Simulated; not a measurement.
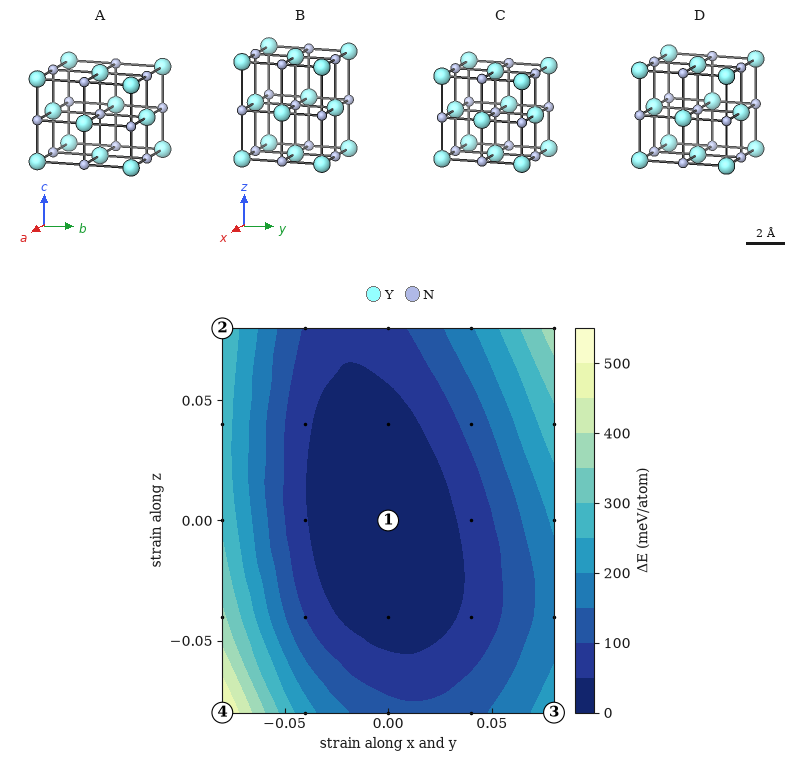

A crystal of YN (Fm-3m): the cell is strained equally along x and y and separately along z, with the atoms kept at their fractional coordinates. x, y and z are the Cartesian axes of the input. The map is interpolated between the computed points (dots). The frames are shuffled; each belongs to one numbered point. Style: ball-and-stick. Shown: the conventional cell (4 times the calculation's cell), slightly off an axis. Lengths and directions refer to the drawn axes.

Computed with an electronic-structure code, DFT PBEsol, scalar-relativistic, plane waves, PAW. Settings: plane-wave cutoff 420 eV; k-point mesh 12 × 12 × 12; occupations gaussian; smearing width 0.03 eV; no spin polarisation. Energies (free energies at the smearing named) are counted from the cell as listed in its source, which wasn't relaxed.

> Which frame belongs to which numbered point?

Point 1 is frame D, at (0.000, 0.000) and 0 meV/atom; 2 is frame B, at (−0.080, 0.080) and 293 meV/atom; 3 is frame A, at (0.080, −0.080) and 227 meV/atom; 4 is frame C, at (−0.080, −0.080) and 510 meV/atom. In pairs of (strain along x and y; strain along z): the lowest computed point lies at (0.000, 0.000) (0 meV/atom), the highest at (−0.080, −0.080) (510 meV/atom). The valley is tilted: raising the in-plane strain is made harder by raising the strain along z. Over the ranges scanned the energy rises more along the first axis, the in-plane strain. The pressure runs from −24.8 GPa at (0.080, 0.080) to 66.3 GPa at (−0.080, −0.080).

Run times: 25 of the runs behind this (PBEsol single point; inputs of 2 atoms) took 1.2 to 3.3 s of wall time each (median 2.6 s), on one thread of Arm Neoverse V1 or Arm Neoverse V2. Launch command: `dft run input.yaml --threads 1 --pin off --max-ram 2560MiB --backend cpu --events-out ev --progress --plain --runs-dir out`. The hosts were shared, so the times are rough. The program was a development build.
